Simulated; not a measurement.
YN: geometry relaxation (part 2 of 2)

The same run, continued: YN (Fm-3m, 2 atoms in the cell); DFT PBE, scalar-relativistic, plane waves, PAW, no spin polarisation; cutoff 420 eV, 12×12×12 k-mesh, Gaussian smearing of 0.01 eV. The structure derives from an entry of the Crystallography Open Database.

What the program printed, continued:
```
SCF iter   1: F=—  HF=-4236.080957 eV  |F-HF|=—  |Δ(HF+E_count)|=         —  Δρ=3.69e-5  dr2=4.74e-7  ethr=3.22e-9  ⟨swp⟩=2.0  Hψ=5639  notcnv=0
preconditioner: auto → none  [insulator: Δε(μ)=0.211 eV  Ē_g=16.952 eV  σ=0.010 eV  W_gap=1.00  n_scr=8 (ndim 8)  ℏωp=25.6 eV  f_vac=0.000  D(μ)=0.00/eV (n_scr^D=0)  ε∞_Penn≈3.3]
SCF iter   2: F=—  HF=-4236.080953 eV  |F-HF|=—  |Δ(HF+E_count)|=   4.43e-6  Δρ=7.62e-6  dr2=2.33e-8  ethr=2.96e-9  ⟨swp⟩=2.1  Hψ=1051  notcnv=0
iter 3 did not close the SCF: its close was put off for the readings that it lacked (scf_convergence_deferred on its scf_iter line)
SCF iter   3: F=-4236.080953 eV  HF=-4236.080953 eV  |F-HF|=1.94e-10  |Δ(HF+E_count)|=   1.86e-9  Δρ=1.60e-6  dr2=5.36e-10  ethr=1.46e-10  ⟨swp⟩=2.0  Hψ=1056  notcnv=0
iter 4 did not close the SCF: its close was put off for the readings that it lacked (scf_convergence_deferred on its scf_iter line)
SCF iter   4: F=-4236.080953 eV  HF=-4236.080953 eV  |F-HF|=1.82e-12  |Δ(HF+E_count)|=  2.73e-10  Δρ=1.25e-7  dr2=3.04e-12  ethr=3.35e-12  ⟨swp⟩=2.1  Hψ=1348  notcnv=0
iter 5 did not close the SCF: its close was put off for the readings that it lacked (scf_convergence_deferred on its scf_iter line)
SCF iter   5: F=-4236.080953 eV  HF=-4236.080953 eV  |F-HF|=9.09e-13  |Δ(HF+E_count)|=  1.82e-12  Δρ=2.49e-8  dr2=7.75e-14  ethr=1.00e-12  ⟨swp⟩=1.0  Hψ=864  notcnv=0
iter 6 did not close the SCF: its close was put off for the readings that it lacked (scf_convergence_deferred on its scf_iter line)
SCF iter   6: F=-4236.080953 eV  HF=-4236.080953 eV  |F-HF|=1.82e-12  |Δ(HF+E_count)|=    0.00e0  Δρ=4.70e-9  dr2=7.47e-15  ethr=1.00e-12  ⟨swp⟩=1.0  Hψ=864  notcnv=0
SCF iter   7: F=-4236.080953 eV  HF=-4236.080953 eV  |F-HF|=0.00e0  |Δ(HF+E_count)|=  1.82e-12  Δρ=7.23e-10  dr2=1.91e-16  ethr=1.00e-12  ⟨swp⟩=1.0  Hψ=2016  notcnv=0
SCF 6 converged in 7 iterations: F = -4236.080953 eV  dr2 = 1.91e-16
relax step   6: F+E_penalty+E_count = -4236.08095274 eV  Δ(F+E_penalty+E_count) = +1.510e-5 eV  max|allowed force component| = 3.977e-30 eV/Å  Δτ_max = 0.0000 Å  P = +0.001 GPa  Ω = 29.518 Å³  energy of the carried Pulay correction = -1.670e-5 eV  (7 SCF iters, dr2 threshold 6.96e-9 eV, accepted)
iter 1 solved again at ethr=4.53e-8 eV; its pass at ethr=3.10e-3 eV (dr2=7.24e-6 eV) is discarded
SCF iter   1: F=—  HF=-4236.080965 eV  |F-HF|=—  |Δ(HF+E_count)|=         —  Δρ=9.24e-7  dr2=7.36e-11  ethr=4.53e-8  ⟨swp⟩=3.0  Hψ=7342  notcnv=0
eigensolver tolerance schedule: the retry pair's looser diagonalisation over-reported the residual by 98321.92 of it (diagonalisation noise at an unbounded share of the residual, at the tolerance the schedule requests for it); recorded, not acted on — ethr = c·dr2/N_el stays at c = 1.0e-1
SCF iter   2: F=—  HF=-4236.080961 eV  |F-HF|=—  |Δ(HF+E_count)|=   3.99e-6  Δρ=5.31e-7  dr2=5.65e-11  ethr=1.00e-12  ⟨swp⟩=3.0  Hψ=1708  notcnv=0
iter 3 did not close the SCF: its close was put off for the readings that it lacked (scf_convergence_deferred on its scf_iter line)
SCF iter   3: F=-4236.080961 eV  HF=-4236.080961 eV  |F-HF|=3.64e-12  |Δ(HF+E_count)|=  3.64e-12  Δρ=3.03e-7  dr2=1.31e-11  ethr=1.00e-12  ⟨swp⟩=1.0  Hψ=864  notcnv=0
iter 4 did not close the SCF: its close was put off for the readings that it lacked (scf_convergence_deferred on its scf_iter line)
SCF iter   4: F=-4236.080961 eV  HF=-4236.080961 eV  |F-HF|=2.73e-12  |Δ(HF+E_count)|=  1.00e-11  Δρ=4.33e-8  dr2=2.88e-13  ethr=1.00e-12  ⟨swp⟩=1.0  Hψ=864  notcnv=0
iter 5 did not close the SCF: its close was put off for the readings that it lacked (scf_convergence_deferred on its scf_iter line)
SCF iter   5: F=-4236.080961 eV  HF=-4236.080961 eV  |F-HF|=1.82e-12  |Δ(HF+E_count)|=  9.09e-13  Δρ=1.34e-8  dr2=4.03e-14  ethr=1.00e-12  ⟨swp⟩=1.0  Hψ=864  notcnv=0
iter 6 did not close the SCF: its close was put off for the readings that it lacked (scf_convergence_deferred on its scf_iter line)
SCF iter   6: F=-4236.080961 eV  HF=-4236.080961 eV  |F-HF|=9.09e-13  |Δ(HF+E_count)|=    0.00e0  Δρ=7.44e-9  dr2=1.70e-14  ethr=1.00e-12  ⟨swp⟩=1.0  Hψ=864  notcnv=0
SCF iter   7: F=-4236.080961 eV  HF=-4236.080961 eV  |F-HF|=1.82e-12  |Δ(HF+E_count)|=    0.00e0  Δρ=4.35e-9  dr2=5.22e-15  ethr=1.00e-12  ⟨swp⟩=2.0  Hψ=2281  notcnv=0
SCF 7 converged in 7 iterations: F = -4236.080961 eV  dr2 = 5.22e-15
relax step   7: F+E_penalty+E_count = -4236.08096097 eV  Δ(F+E_penalty+E_count) = -8.229e-6 eV  max|allowed force component| = 5.884e-30 eV/Å  Δτ_max = 0.0000 Å  P = +0.001 GPa  Ω = 29.518 Å³  stress off target by 9.75e-4 GPa  SCF on the basis re-selected at this cell (its energy is not comparable with the rows above)  (7 SCF iters)
```

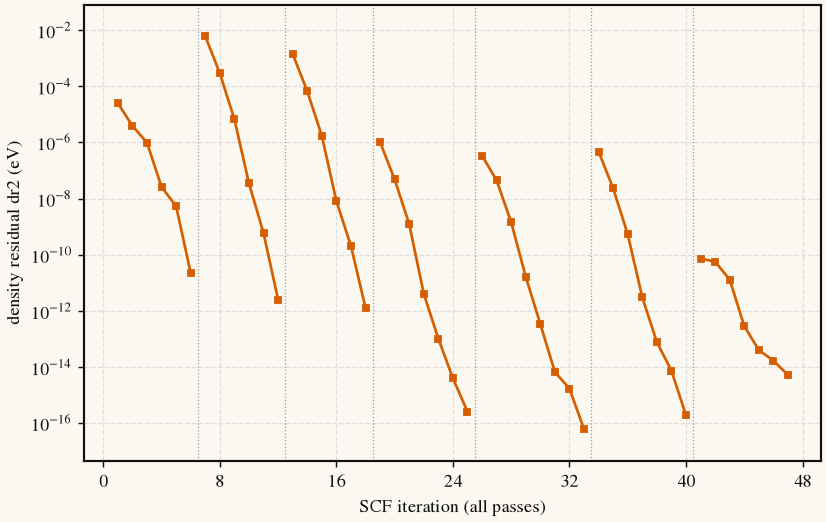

*Convergence of the self-consistent field: density residual dr2 against the SCF iteration. The dotted lines part the SCF passes of the relaxation: geometry steps, rejected trials and re-solves on a re-selected basis.*

The 7 passes take 6 to 8 iterations each, 47 in all.

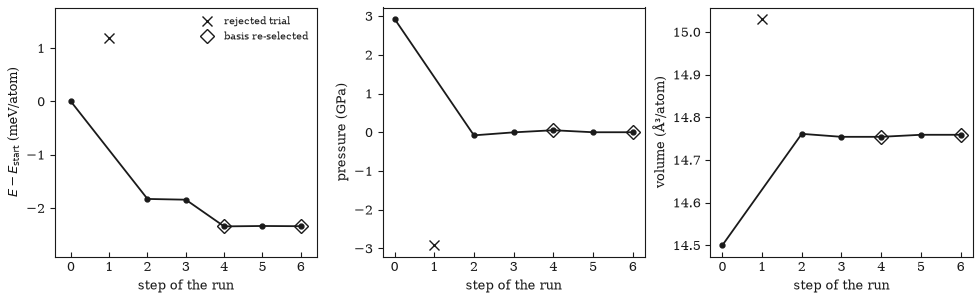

*Progress of the relaxation, step by step (the first geometry is step 0 here and step 1 in the log).*

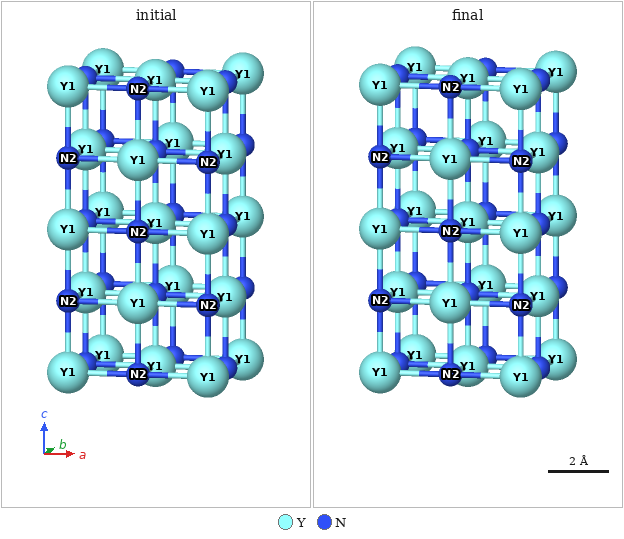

*Before (left) and after (right) the relaxation, at one scale (ball-and-stick view of the cell 4 times as large as that of the calculation, set on its symmetry axes, repeated 1 × 1 × 2, seen slightly off an axis).*

Over 4 geometry steps the energy falls by 2.3 meV per atom. All forces vanish by symmetry, so only the cell relaxes. Pressure: 2.93 GPa at the start and 0.00 GPa at the end. The line search rejected the trial step at point 1 (counted from 0) and went back. No atom moves by more than 0.005 Å relative to the cell. Cell: a = b = c 4.877 → 4.906 Å (+0.6 %). Volume +1.8 %. Among the contacts that change: Y1–N2 2.438 → 2.453 Å. The space group stays Fm-3m (No. 225). The energy change given includes the shifts at the re-selections in mid-walk, which come without any move. A last SCF at the same geometry on a re-selected plane-wave basis shifts the energy by next to nothing (0.0 meV per atom). (Atoms are counted from 1 in the order of the input.)

```
basis re-selected at this cell: Δ(F+E_penalty+E_count) = -8.229e-6 eV, ΔP = +0.000 GPa vs the last step (what re-selecting the basis moved, of the pressure what is left beyond the Pulay correction that the steps carried, after the strain that the cell walked since its last selection, with what the two solves' SCF thresholds leave and, on support functions, any second-order correction that the steps lacked; it is no measure of the basis error at this ecutwfc). This SCF's stress stands 9.75e-4 GPa from its target on what of the cell is left free (relax.cell.stress_tol is 5.00e-2 GPa) and its largest allowed force component is 5.88e-30 eV/Å (relax.f_tol is 5.00e-3 eV/Å): within both
SCF converged after 7 iterations
Free energy (F): -4236.080961 eV
Harris-Foulkes:  -4236.080961 eV  (|F-HF|=1.82e-12)
Internal energy: -4236.080961 eV  (E = F + TS)
E sigma→0 (E₀):  -4236.080961 eV
Fermi energy:    11.930919 eV
--- Per-component energies (eV) ---
  E_band       = -52.512123
  E_kinetic    = 436.831548
  E_local      = -609.265696  (includes V_loc(G=0)·N_el)
  E_nonlocal   = 94.706306
  E_hartree    = 187.588363
  E_xc         = -235.540854
  E_vxc        = -278.261359  (∫ρ·V_xc dr)
  E_paw        = -2952.085568  (= ΣΔE_a)
  E_vpaw       = -71.699746  (= ΣTr[D̂ρ^β])
  E_aug_tail   = 0.000096  (compensation charges beyond the density's cutoff)
  E_ewald      = -1158.315155
  E_smearing   = -0.000000  (= −TS)
  E_closure    = -0.000000  (closes the sum)
  Σ components = -4236.080961   (vs F -4236.080961, Δ=0.00e0)
--- Forces (eV/Å), atoms counted from 1 ---
  atom   1  Y     -0.00000000     0.00000000    -0.00000000
  atom   2  N      0.00000000    -0.00000000    -0.00000000
  max |Σ_I F_I| component: 1.03e-29 eV/Å
--- Stress (GPa, compression-positive) ---
        0.000975       0.000000      -0.000000
       -0.000000       0.000975      -0.000000
       -0.000000      -0.000000       0.000975
  P = ⅓ Tr σ = 0.0010 GPa (0.010 kbar)
--- Band table (eV; the first three rows and the last of 72) ---
  k-point 0: bands = ["-29.0146", "-8.6767", "-8.6767", "-8.6767", "-1.0378", "11.8254", "11.8254", "11.8254", "14.9558", "14.9558", "14.9558", "15.9020"]
  k-point 1: bands = ["-29.0071", "-8.7604", "-8.6822", "-8.6822", "-0.9205", "11.3739", "11.5842", "11.5842", "15.0113", "15.1265", "15.1265", "16.3166"]
  k-point 2: bands = ["-28.9864", "-8.9790", "-8.6973", "-8.6973", "-0.6058", "10.4227", "11.0467", "11.0467", "15.1471", "15.5898", "15.5898", "17.2675"]
  k-point 71: bands = ["-28.8634", "-9.2490", "-9.2490", "-9.0721", "-0.1467", "9.6999", "10.2795", "10.2795", "15.8061", "15.8061", "19.0377", "19.6723"]
--- Relaxed structure (5 steps of the walk, 4 accepted, 2 SCFs on fresh bases) ---
  F+E_penalty+E_count = -4236.08096097 eV   max|allowed force component| = 5.884e-30 eV/Å   (the final SCF, on the basis selected at the relaxed cell)
  cell:  # Å, volume = 29.5180 Å³
    - [-2.8542044903016704e-33, 2.452931538372758, 2.452931538372758]
    - [2.452931538372758, -2.6507876849259168e-33, 2.452931538372758]
    - [2.452931538372758, 2.452931538372758, -4.483529313008049e-33]
  atoms:
    - { symbol: Y, position: [9.808357789233145e-48, -7.0228806311793e-48, -3.30084888931706e-47] }
    - { symbol: N, position: [0.5, 0.5, 0.5] }
```

Trajectory as extended XYZ (Å, eV, eV/Å), 7 frames, from step=1 to step=7:
```
2
Lattice="0.0000 2.4385 2.4385 2.4385 0.0000 2.4385 2.4385 2.4385 0.0000" Properties=species:S:1:pos:R:3:forces:R:3 step=1 energy=-4236.07628 pressure_GPa=2.93
Y     0.0000    0.0000    0.0000    0.0000   0.0000   0.0000
N     2.4385    2.4385    2.4385    0.0000   0.0000   0.0000
2
Lattice="0.0000 2.4679 2.4679 2.4679 0.0000 2.4679 2.4679 2.4679 0.0000" Properties=species:S:1:pos:R:3:forces:R:3 step=2 energy=-4236.07389 pressure_GPa=-2.92 accepted=F
Y     0.0000    0.0000    0.0000    0.0000   0.0000   0.0000
N     2.4679    2.4679    2.4679    0.0000   0.0000   0.0000
2
Lattice="0.0000 2.4531 2.4531 2.4531 0.0000 2.4531 2.4531 2.4531 0.0000" Properties=species:S:1:pos:R:3:forces:R:3 step=3 energy=-4236.07994 pressure_GPa=-0.08
Y     0.0000    0.0000    0.0000    0.0000   0.0000   0.0000
N     2.4531    2.4531    2.4531    0.0000   0.0000   0.0000
2
Lattice="0.0000 2.4527 2.4527 2.4527 0.0000 2.4527 2.4527 2.4527 0.0000" Properties=species:S:1:pos:R:3:forces:R:3 step=4 energy=-4236.07997 pressure_GPa=-0.00
Y     0.0000    0.0000    0.0000    0.0000   0.0000   0.0000
N     2.4527    2.4527    2.4527    0.0000   0.0000   0.0000
2
Lattice="0.0000 2.4527 2.4527 2.4527 0.0000 2.4527 2.4527 2.4527 0.0000" Properties=species:S:1:pos:R:3:forces:R:3 step=5 energy=-4236.08097 pressure_GPa=0.05
Y     0.0000    0.0000    0.0000    0.0000   0.0000   0.0000
N     2.4527    2.4527    2.4527    0.0000   0.0000   0.0000
2
Lattice="0.0000 2.4529 2.4529 2.4529 0.0000 2.4529 2.4529 2.4529 0.0000" Properties=species:S:1:pos:R:3:forces:R:3 step=6 energy=-4236.08095 pressure_GPa=0.00
Y     0.0000    0.0000    0.0000    0.0000   0.0000   0.0000
N     2.4529    2.4529    2.4529    0.0000   0.0000   0.0000
2
Lattice="0.0000 2.4529 2.4529 2.4529 0.0000 2.4529 2.4529 2.4529 0.0000" Properties=species:S:1:pos:R:3:forces:R:3 step=7 energy=-4236.08096 pressure_GPa=0.00
Y     0.0000    0.0000    0.0000    0.0000   0.0000   0.0000
N     2.4529    2.4529    2.4529    0.0000   0.0000   0.0000
```

The run was set up as follows.

Input:
```yaml
crystal:
  lattice:
    - [0.0, 2.4385, 2.4385]
    - [2.4385, 0.0, 2.4385]
    - [2.4385, 2.4385, 0.0]
  atoms:
    - { symbol: "Y", position: [0.0, 0.0, 0.0] }
    - { symbol: "N", position: [0.5, 0.5, 0.5] }
basis:
  ecutwfc: 420
kpoints:
  mp_grid: { grid: [12, 12, 12] }
hamiltonian:
  xc: pbe
scf:
  occupations: { method: gaussian, width: 0.01 }
output:
  forces: true
  stress: true
  eigenvalues: true
relax:
  adjacent_minimum: "off"
  f_tol: 0.005
  max_steps: 80
  cell: { stress_tol: 0.05 }
```

Launch command:
```bash
dft run input.yaml --threads 1 --pin off --max-ram 2560MiB --backend cpu --events-out ev --progress --plain --runs-dir out
```

Results in brief:

| quantity | value |
| --- | --- |
| outcome | converged |
| space group (tolerance 0.01 Å) | Fm-3m (225) |
| electrons treated | 16 |
| free energy | −4236.0810 eV |
| Fermi energy | 11.931 eV |
| gap on the k-point mesh | 0.21 eV |
| pressure | 0.00 GPa |
| final volume | 29.52 Å³ |
| largest force (length of the vector) at the end | under 0.001 eV/Å |
| final cell | a = 3.469 Å, b = 3.469 Å, c = 3.469 Å, α = 60.00°, β = 60.00°, γ = 60.00° |
| hardware | 1 thread of Intel Xeon (Granite Rapids), 128 GiB of memory available, shared host |
| wall time | 6.2 s |
| peak memory | 0.45 GiB |
